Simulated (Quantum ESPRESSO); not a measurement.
# Electronic-structure run, with input and output: P (part 3 of 3)

Continued. System: P (Cmce, 4 atoms in the cell). Method: Kohn-Sham DFT of a periodic cell, vdW-DF3-opt2, PseudoDojo 0.4.1 SR PBE standard, no spin polarisation (Quantum ESPRESSO 7.5); cutoff 598.65 eV, 8×8×6 k-mesh, fermi-dirac of 0.05 eV. The structure derives from a Materials Project entry.

Geometry of the input (Å; fractional positions):
```
1.6477  -5.4650  0.0000
1.6477  5.4650  0.0000
0.0000  0.0000  4.5436
P  0.9041  0.0959  0.5888
P  0.0959  0.9041  0.4112
P  0.5959  0.4041  0.0888
P  0.4041  0.5959  0.9112
```

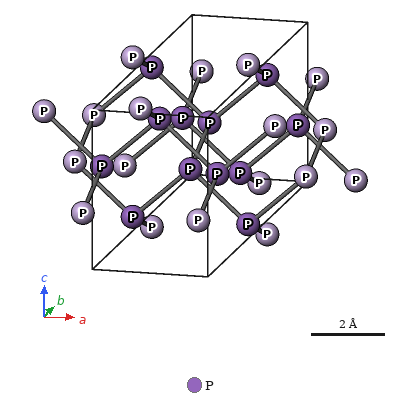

Fig. 1: The structure (ball-and-stick view of the cell 2 times as large as that of the calculation, set on its symmetry axes, seen slightly off an axis; neighbours outside the cell are drawn fainter). An atom can appear more than once, as a periodic image.

Launch command:
```bash
OMP_NUM_THREADS=1 pw.x -in pw.in > pw.out
OMP_NUM_THREADS=1 pw.x -in bands.in > bands.out
```

Results in brief

| quantity | value |
| --- | --- |
| outcome | converged |
| space group (tolerance 0.01 Å) | Cmce (64) |
| electrons treated | 20 |
| free energy | −754.6644 eV |
| Fermi energy | 6.854 eV |
| gap on the k-point mesh | 0.06 eV |
| gap on the band path | 0.06 eV |
| pressure | 1.33 GPa |
| largest force (length of the vector) | 0.561 eV/Å |
| hardware | 1 thread of INTEL XEON PLATINUM @ 2.30GHz (Emerald Rapids), 24 GiB of memory available, shared host |
| wall time | 3.7 min |
| peak memory | 0.17 GiB |

Further notes kept with the run: potentials made for another functional. Notes on the run: eigenvalues not converged. Points of doubt noted for this run: potentials made for another functional.
